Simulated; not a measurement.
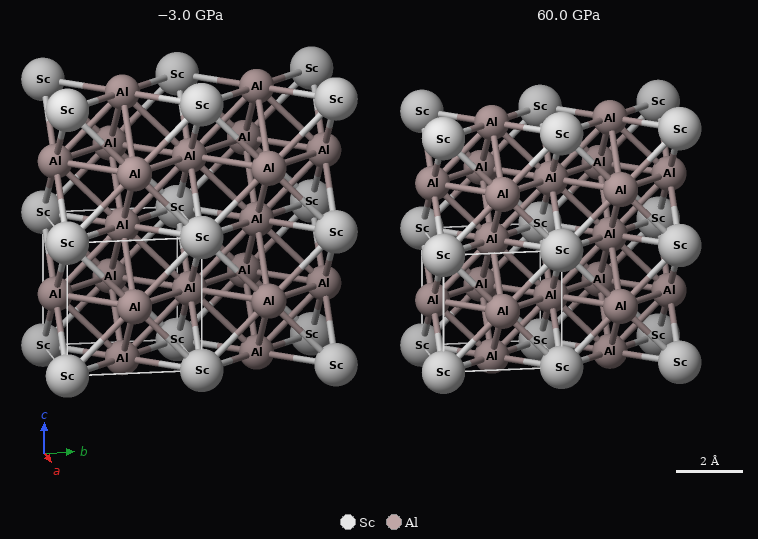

Crystalline ScAl3 (set up in Pm-3m), relaxed (cell and atoms) at several target pressures. The picture shows the first and the last member. A ball-and-stick model of the cell of the calculation, repeated 1 × 2 × 2 with one cell outlined, seen slightly off an axis.

Computed with an electronic-structure code: DFT PBE, scalar-relativistic, plane waves, PAW. (plane-wave cutoff 420 eV; k-point mesh 10 × 10 × 10 at −3.0 to 8.0, 12 × 12 × 12 at 15.0 to 60.0 GPa; occupations gaussian; smearing width 0.1 eV; no spin polarisation; cell and atoms relaxed; force threshold 0.008 eV/Å)

```tsv
pressure (GPa)	volume (Å³/atom)	a (Å)
−3.0	17.960	4.157
0.0	17.298	4.105
3.0	16.745	4.061
8.0	15.988	3.999
15.0	15.161	3.929
30.0	?	?
60.0	12.223	3.657
```

### Fill in the missing row.

Murnaghan's form V = V₀(1 + B′P/B₀)^(−1/B′), with V₀ = 17.298 Å³ from the row at zero pressure, fits the other rows with B₀ = 88.2 GPa and B′ = 3.53 (largest miss 0.024 Å³). At 30.0 GPa it gives 17.298 × (1 + 3.53 × 30.0/88.2)^(−1/3.53) = 13.834 Å³ per atom. The calculation gives 13.865 Å³/atom (a = 3.813 Å). The estimate is 0.031 Å³/atom too low. From the first member to the last: Al–Sc 2.940 → 2.586 Å, Al–Al 2.940 → 2.586 Å.

The whole series:

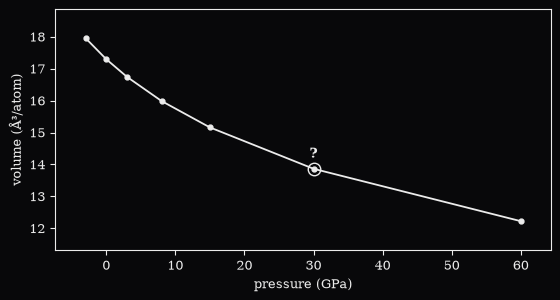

Whether another phase lies lower wasn't checked.

Cost: 7 of the runs behind this (inputs of 4 atoms) took 10 to 17 s of wall time each (median 13 s), on 1 to 4 threads of AMD EPYC (Zen 3) or Arm Neoverse V2. Of these: PBE cell relaxation, 10 s on 4 threads. Launch command of the longest: `dft run input.yaml --threads 1 --pin off --max-ram 2560MiB --backend cpu --events-out ev --progress --plain --runs-dir out`. The hosts were shared, and the program was a development build.
